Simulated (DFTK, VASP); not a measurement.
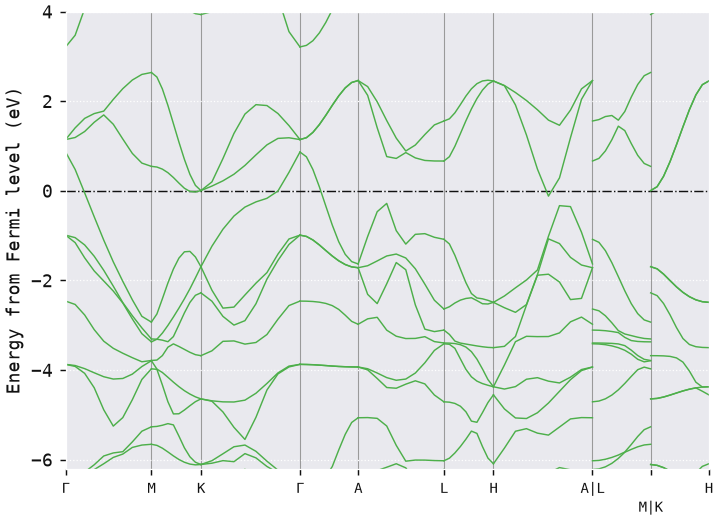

Band structure. Energies are counted from the Fermi level.

Which of these calculations gave it?
A. rocksalt TaC, space group Fm-3m, 2 atoms in the primitive cell (cubic a = 4.478 Å); PBE
B. rocksalt PbTe, space group Fm-3m (No. 225), 2 atoms in the primitive cell (cubic a = 6.462 Å); PBE
C. CdI2-type PtSe2, space group P-3m1, 3 atoms in the cell (a = 3.740 Å, c = 4.777 Å (hexagonal axes)); LDA

C. A metal: bands cross the Fermi level along this path. At A the nearest levels lie 1.63 eV below and 2.46 eV above the Fermi level. A hexagonal (primitive) lattice: the path Γ–M–K–Γ–A–L–H–A|L–M|K–H runs through the special points of its Brillouin zone.

Level of theory: LDA, VASP PAW LDA potentials, release 64 (Pt, Se), no spin polarisation, no spin-orbit coupling, 6×6×4 k mesh, 350 eV cutoff, Gaussian smearing of 0.02 eV; code VASP 6.6.1.

Spin-orbit coupling is left out, which matters for Pt and Se. The k mesh is thin for a metal, so its Fermi level is uncertain by some hundredths of an eV. The cell was derived from a database entry in an earlier step, so it needn't be the measured one. Bands are joined in order of energy, so crossings between the computed points show as kinks or gaps.

Wall times: PBE band structure in DFTK (2 atoms), 4.9 min on one thread. Between them, the runs used one thread of AMD EPYC 7R43 (Zen 3) or Intel Xeon 6975P-C (Granite Rapids). The times give a sense of scale, and aren't a controlled comparison. The hosts were shared, so the times are rough.
